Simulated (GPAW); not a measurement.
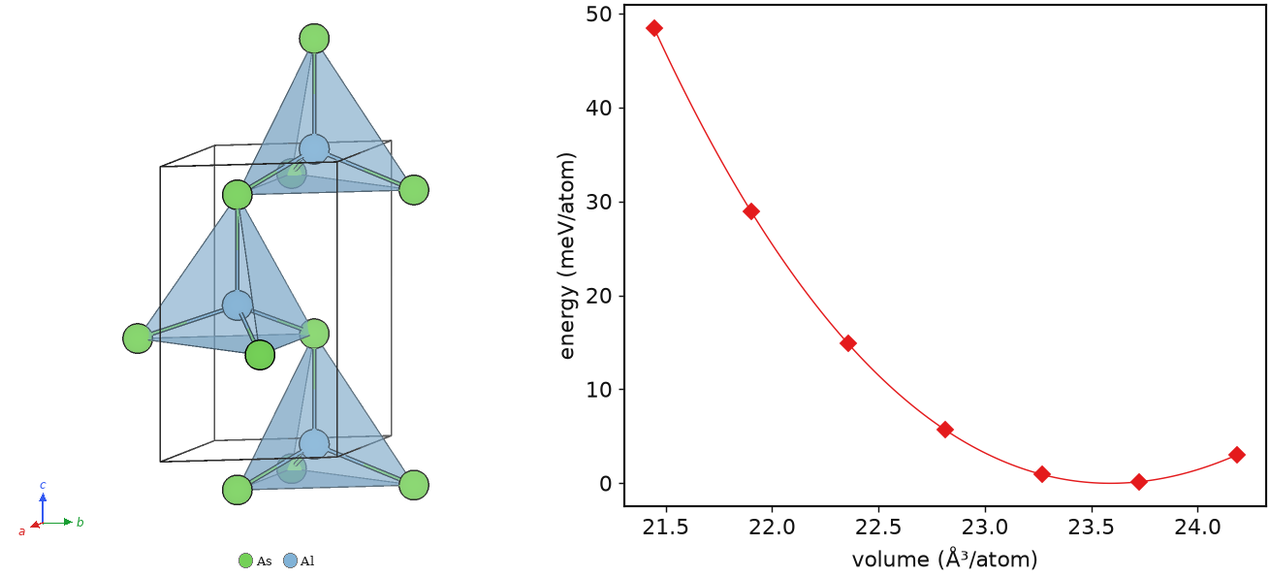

The picture above shows the energy against volume for AlAs, space group P6_3mc (No. 186). The conventional cell is drawn beside the plot.

Starting cell:
```cif
data_structure
_symmetry_space_group_name_H-M 'P 1'
_symmetry_Int_Tables_number 1
_cell_length_a 4.0024
_cell_length_b 4.0024
_cell_length_c 6.5778
_cell_angle_alpha 90.000
_cell_angle_beta 90.000
_cell_angle_gamma 120.000
_cell_volume 91.25
loop_
_atom_site_label
_atom_site_type_symbol
_atom_site_fract_x
_atom_site_fract_y
_atom_site_fract_z
_atom_site_occupancy
As1 As 0.66667 0.33333 0.87532 1
As2 As 0.33333 0.66667 0.37532 1
Al1 Al 0.66667 0.33333 0.50068 1
Al2 Al 0.33333 0.66667 0.00068 1
```

Method: PAW DFT in plane waves, on a grid or in atomic orbitals, no spin polarisation; energies at scaled volumes of the given cell, shape and fractions fixed, counted from the fit's minimum, third-order Birch-Murnaghan fit (GPAW 26.7.0). Level: PBE.

- k mesh: 8×8×4
- occupations: Fermi–Dirac
- smearing width: 0.05 eV
- potentials: GPAW PAW data sets (gpaw data 1.2.1)
- wave cutoff: 600 eV
- program settings: basis pw

This calculation gives: equilibrium volume 23.59 Å³/atom and bulk modulus 67.4 GPa.

Now the level changes from PBE to LDA. The second calculation uses k mesh 6×6×4. How do these quantities change?

The equilibrium volume falls from 23.59 to 22.38 Å³/atom (−5.1 %) and the bulk modulus rises from 67.4 to 75.9 GPa (+13 %). As usual, the local density approximation binds more tightly than this gradient-corrected functional.

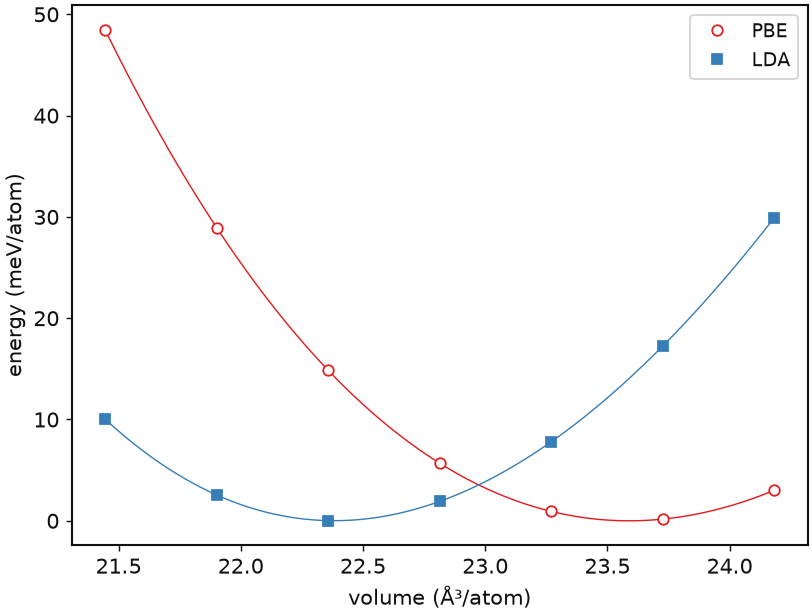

The two results together.

For both, limits of the calculation: the atomic fractions, and in a volume scan the shape, are frozen while scaling, which makes layered, chain and framework solids too stiff.

V0 and the bulk modulus come from third-order Birch–Murnaghan fits.

Wall-clock times with 4 atoms in the input: LDA equation of state, 2.6 min; PBE equation of state, 4 min. They ran on one thread of Arm Neoverse V1. Each time covers all that its run computed. The hosts were shared, so the times are rough.
